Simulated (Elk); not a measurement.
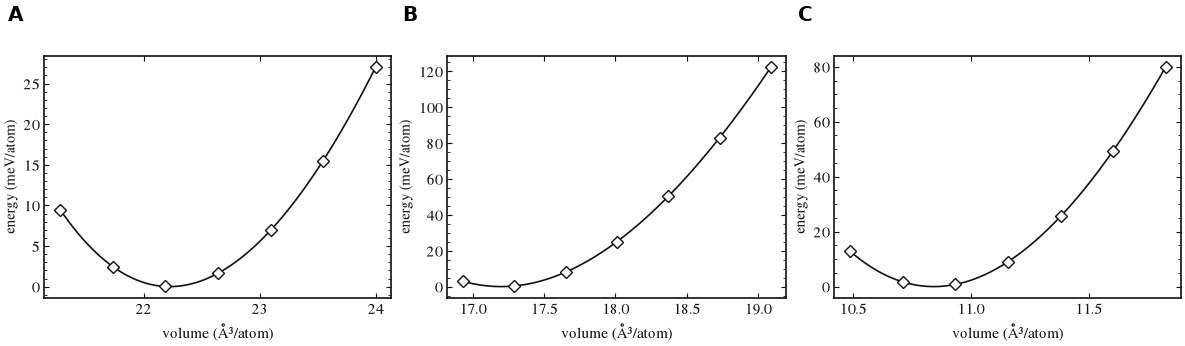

Each panel shows the energy against volume for one of these solids: Ge, Fd-3m (No. 227); NbC, Fm-3m (No. 225); Ta, Im-3m (No. 229).

Calculation (Elk 11.2.3 (patched build)): all-electron LAPW DFT, no spin polarisation; energies at scaled volumes of the given cell, shape and fractions fixed, counted from the fit's minimum, third-order Birch-Murnaghan fit. Level: LDA.

Which panel belongs to which solid?

Answer. A is Ge (energy from 0.04 meV/atom to 27.06 meV/atom, V0 22.22 Å³/atom, B0 70.1 GPa); B is Ta (energy from 0 meV/atom to 123 meV/atom, V0 17.2 Å³/atom, B0 227 GPa); C is NbC (energy from 0.79 meV/atom to 80.00 meV/atom, V0 10.84 Å³/atom, B0 334 GPa).

Time and hardware: 3 timed runs behind this (LDA equation of state) took 92 s to 4.9 min of wall time each, on 2 to 4 threads of various AMD EPYC and Arm Neoverse processors. The hosts were shared with other jobs.
